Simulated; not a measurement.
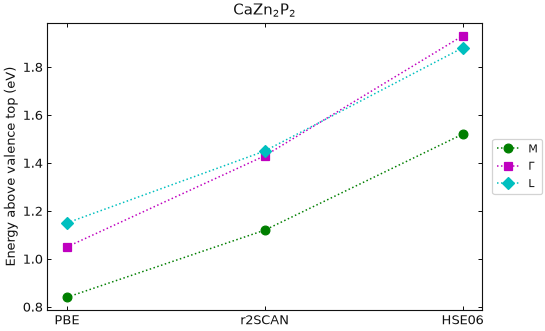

Lowest conduction level at each named k point, counted from the valence-band top at Γ, by several methods on one cell of CaZn₂P₂, space group P-3m1 (No. 164), 5 atoms in the cell, relaxed with r2SCAN; a = 4.014 Å, c = 6.811 Å (hexagonal axes). All runs are without spin-orbit coupling and carry no moments.

| method | program | M (eV) | Γ (eV) | L (eV) |
| --- | --- | --- | --- | --- |
| PBE | unnamed code | 0.84 | 1.05 | 1.15 |
| r2SCAN | unnamed code | 1.12 | 1.43 | 1.45 |
| HSE06 | unnamed code | 1.52 | 1.93 | 1.88 |

> What does r2SCANh give? It was run as: r2SCANh, built-in PAW set, 6×6×2 k mesh, 500 eV cutoff, fixed occupations.

Exact exchange opens the gap over the semilocal values shown, the highest of which is 1.12 eV (r2SCAN) at M. r2SCANh gives 1.60 eV at M, 1.98 eV at Γ and 1.96 eV at L, which is +0.76 eV from PBE at M.

> Does r2SCANh shift these levels rigidly from PBE?

The shifts are +0.76 eV at M, +0.93 eV at Γ and +0.81 eV at L, and at points that aren't plotted +0.94 eV (A), +0.83 eV (K) and +0.89 eV (H): over the named points that both runs hold, a spread of 0.18 eV on a mean of 0.86 eV, so one shift describes them only roughly.

> How do the methods rank at M?

From low to high: PBE 0.84, r2SCAN 1.12, HSE06 1.52, r2SCANh 1.60 eV. Too close to rank are HSE06 against r2SCANh (different cutoffs).

Settings. PBE: built-in PAW set, 12×12×4 k mesh, 420 eV cutoff, Fermi-Dirac smearing of 0.02 eV. r2SCAN: built-in PAW set, 12×12×4 k mesh, 500 eV cutoff, fixed occupations. HSE06: built-in PAW set, 6×6×2 k mesh, 420 eV cutoff, fixed occupations.

These are four of the 7 methods that were run on this cell. r2SCAN, HSE06 and r2SCANh: the PAW data sets were made with another functional. LDA, GGA and most meta-GGA functionals understate gaps. HSE06 and r2SCANh: the k mesh is coarse, so the values aren't converged, least of all with exact exchange.

Wall-clock times with 5 atoms in the input: PBE band structure, 5.7 s on 2 threads; r2SCAN single point, 10 s on 2 threads; r2SCANh single point, 26 s on one NVIDIA H100 GPU, with 2 threads; HSE06 single point, 45 s on one NVIDIA H100 GPU, with 2 threads. They ran on 2 threads of AMD EPYC 7R13 (Zen 3), plus one NVIDIA H100 GPU for 2 of the runs. This isn't a like-for-like benchmark. The hosts were shared, so the times are rough. The program was a development build.
